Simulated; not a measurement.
Input file:

```
crystal:
  lattice:
    - [-3.0877629443, 3.0877629443, 2.5236412193]
    - [3.0877629443, -3.0877629443, 2.5236412193]
    - [3.0877629443, 3.0877629443, -2.5236412193]
  atoms:
    - { symbol: Ta, position: [0.66359321, 0.83640679, 0.5] }
    - { symbol: Ta, position: [0.83640679, 0.33640679, 0.17281358] }
    - { symbol: Ta, position: [0.33640679, 0.16359321, 0.5] }
    - { symbol: Ta, position: [0.16359321, 0.66359321, 0.82718642] }
    - { symbol: Si, position: [0.25, 0.25, 0.0] }
    - { symbol: Si, position: [0.75, 0.75, 0.0] }
basis:
  ecutwfc: 420
kpoints:
  mp_grid: { grid: [10, 10, 10] }
hamiltonian:
  xc: pbesol
scf:
  occupations: { method: gaussian, width: 0.1 }
output:
  forces: true
  stress: true
  eigenvalues: true
  write_density: true
  write_potential: true
  elf: true
  volumetric_format: npy
relax:
  adjacent_minimum: "off"
  f_tol: 0.005
  max_steps: 80
  cell: { stress_tol: 0.05 }
```

Launched as:

```sh
dft run input.yaml --threads 4 --pin off --max-ram 12288MiB --backend cpu --events-out ev --progress --plain --runs-dir out
```

Below, planes, directions and counts refer to the conventional cell (a = 6.14 Å, b = 6.14 Å, c = 5.04 Å, α = 90.00°, β = 90.00°, γ = 90.00°).

The fields are those of the run's last geometry, not of the input's.

Space group I4/mcm; a cell that goes back to a database of computed crystals (as listed there, or changed since), not necessarily the ambient phase.

All numbers below come from DFT PBEsol, scalar-relativistic, plane waves, PAW.

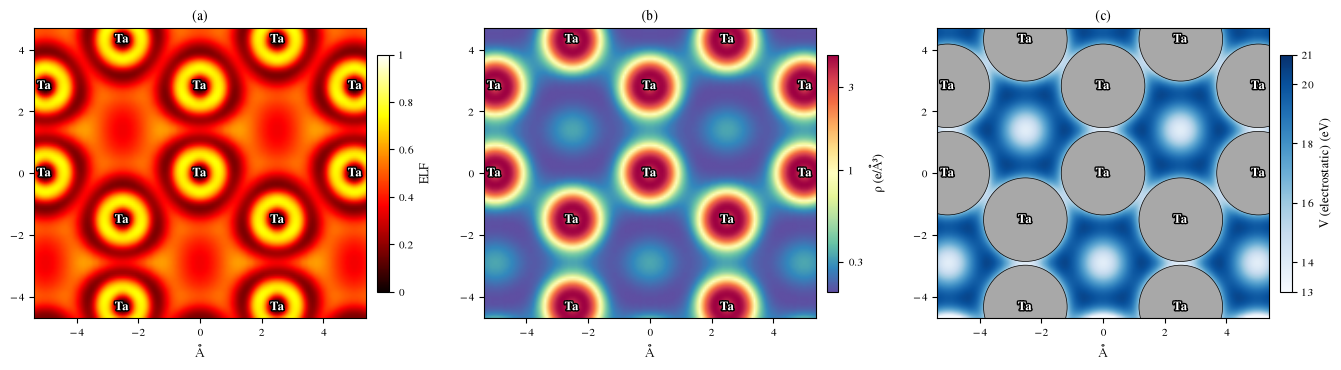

Ta₂Si. (a) ELF; (b) valence charge density (pseudo); (c) electrostatic potential energy of an electron on the (110) plane of the conventional cell. Grey discs cover the atomic cores in the potential map.

The density is the valence pseudo-density of a PAW calculation; it isn't the true density close to the nuclei.

> Interpret the plot.

- The plane passes through Ta nuclei.
- Ta–Ta (2.83 Å): ρ at the midpoint is about 0.32 e/Å³; the ELF is about 0.35 at the midpoint.
- Ta–Ta (2.94 Å): ρ at the midpoint is about 0.3 e/Å³; the ELF is about 0.35 at the midpoint.
- Between the atoms the lowest density in this plane is 0.2 e/Å³.
- The features right at Ta lie inside the PAW spheres, where the map follows smoothed inner orbitals and isn't to be read closely.
- Outside the cores the potential energy rises away from the atoms and is highest about 1.9 Å from the nearest atoms; its zero is arbitrary.
